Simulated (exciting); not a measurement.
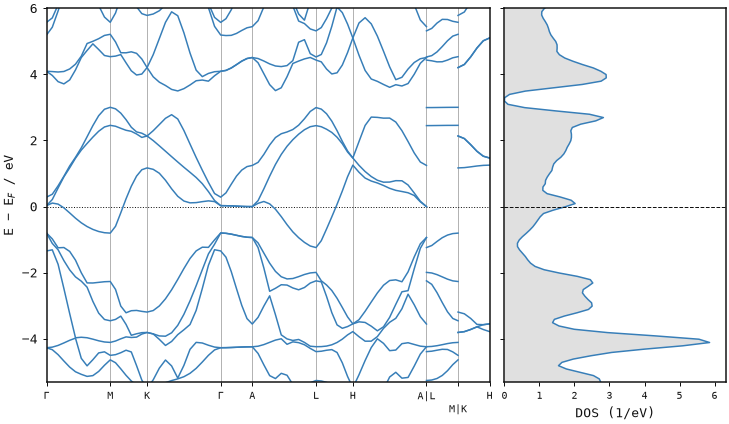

Band structure and density of states. Energies are counted from the Fermi level.

**Which Bravais lattice do the labels of the path belong to?**

A hexagonal (primitive) lattice: the path Γ–M–K–Γ–A–L–H–A|L–M|K–H runs through the special points of its Brillouin zone.

System: CdI2-type TaS₂, space group P-3m1 (No. 164), 3 atoms in the cell.

```cif
data_structure
_symmetry_space_group_name_H-M 'P-3m1'
_symmetry_Int_Tables_number 164
_cell_length_a 3.3500
_cell_length_b 3.3500
_cell_length_c 5.8600
_cell_angle_alpha 90.000
_cell_angle_beta 90.000
_cell_angle_gamma 120.000
_cell_volume 56.95
loop_
_atom_site_label
_atom_site_type_symbol
_atom_site_symmetry_multiplicity
_atom_site_Wyckoff_symbol
_atom_site_fract_x
_atom_site_fract_y
_atom_site_fract_z
_atom_site_occupancy
Ta1 Ta 1 a 0.00000 0.00000 0.00000 1
S1 S 2 d 0.66667 0.33333 0.75000 1
```

Level of theory: PBE, all-electron LAPW+lo, shipped species files, valence relativity iora*, no spin polarisation, no spin-orbit coupling, 9×9×5 k mesh, Fermi-Dirac smearing of 0.05 eV; code exciting sodium.

**Metal, semiconductor or insulator?**

A metal: bands cross the Fermi level along this path.

**What is the density of states at the Fermi level?**

The density of states at the Fermi level is about 1.6 per eV and cell (mean within 0.25 eV), or 0.54 per atom.

**Which levels at K lie nearest to the Fermi level?**

At K the nearest levels lie 3.19 eV below and 1.17 eV above the Fermi level.

An odd number of electrons without spin polarisation forces a metal. Spin-orbit coupling is left out, which matters for Ta. Bands are joined in order of energy, so crossings between the computed points show as kinks or gaps.

Cost: the PBE band structure behind this (3 atoms in its input) took 5.2 min of wall time on one thread of Arm Neoverse V2. Launch command: `OMP_NUM_THREADS=1 exciting_smp`. The host was shared, so the time is rough.
